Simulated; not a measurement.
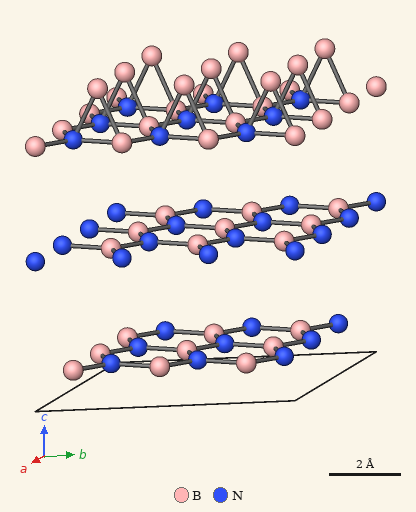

Starting structure of a slab of composition B4N3 (cut from the R3m phase). A ball-and-stick model of the 3 × 3 repeat of the cell, outlined in the plane, without the vacuum, seen slightly off an axis.

Case: B put at a bridge B-N site. The slab is the (0 0 1) face of BN with B on it. 2 atoms are held fixed.

The calculation used DFT PBE+D3(BJ), scalar-relativistic, plane waves, PAW.

Input file:
```yaml
crystal:
  lattice:
    - [2.5061138137, 0.0, 0.0]
    - [-1.2530569069, 2.1703582275, 0.0]
    - [0.0, 0.0, 25.5926876598]
  atoms:
    - { symbol: B, position: [0.6666666667, 0.3333333333, 0.3321261179] }
    - { symbol: "N", position: [0.3333333333, 0.6666666667, 0.3322402185] }
    - { symbol: B, position: [0.3333333333, 0.6666666667, 0.4620997201] }
    - { symbol: "N", position: [0.0, 0.0, 0.4621445588] }
    - { symbol: B, position: [0.0, 0.0, 0.5919331885] }
    - { symbol: "N", position: [0.6666666667, 0.3333333333, 0.5920079078] }
    - { symbol: B, position: [0.8333333333, 0.6666666667, 0.6513998724], spin: 1.0 }
basis:
  ecutwfc: 420
kpoints:
  mp_grid: { grid: [12, 12, 1] }
hamiltonian:
  xc: pbe
  dispersion: d3bj
scf:
  occupations: { method: gaussian, width: 0.05 }
output:
  forces: true
  eigenvalues: true
  populations: true
  write_density: true
  write_potential: true
  elf: true
  volumetric_format: npy
magnetization:
  spin_polarized: true
relax:
  adjacent_minimum: "off"
  f_tol: 0.03
  max_steps: 70
  constraints: [{ sites: [0, 1] }]
efield:
  axis: 3
  dipole_correction: true
  ramp_width: 0.04
```

Launched with:
```bash
dft run input.yaml --threads 1 --pin off --max-ram 2560MiB --backend cpu --events-out ev --progress --plain --runs-dir out
```

**Predict the outcome.**

The energy falls by 1.067 eV per cell of the calculation in 9 accepted moves (10 points after the start). The largest force component left free by the constraints goes from 4.2 to 0.017 eV/Å. The line search rejected the trial step at point 8 of the run, counted from 0. The largest move is that of B7, 0.68 Å at 61° to the normal (+c side). Largest moves by element: B 0.68 Å, N 0.16 Å. The cell stays as it was. Among the contacts that change: B5–B7 1.685 → 2.356 Å, N6–B7 1.683 → 1.949 Å. Near contacts open: B5–B7 (1.69 → 2.36 Å). The program noted that the starting moments weren't kept.

Step by step:

```csv
step,"E − E(0), meV/atom","largest force component, eV/Å",note
0,0.00,4.2067,
1,-84.58,2.4025,
2,-134.99,0.6134,
3,-146.94,0.1279,
4,-147.68,0.0711,
5,-148.02,0.1547,
6,-148.75,0.2872,
7,-150.67,0.3749,
8,-149.77,0.3697,rejected
9,-152.32,0.0789,
10,-152.40,0.0173,
```

The end point in the same view:

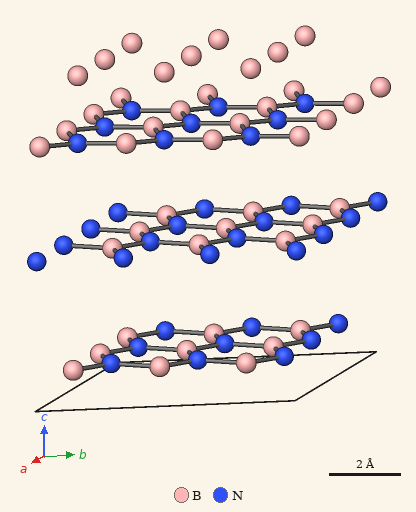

Limits of the set-up: the periodic images lie only 2.5 Å apart, so the values are limited by the cell's size.

Cost: the PBE+D3(BJ) relaxation behind this (7 atoms in its input) needed 11 min of wall time on one thread of Arm Neoverse V1, with a peak memory of 0.55 GiB. The host was shared, and the program was a development build.
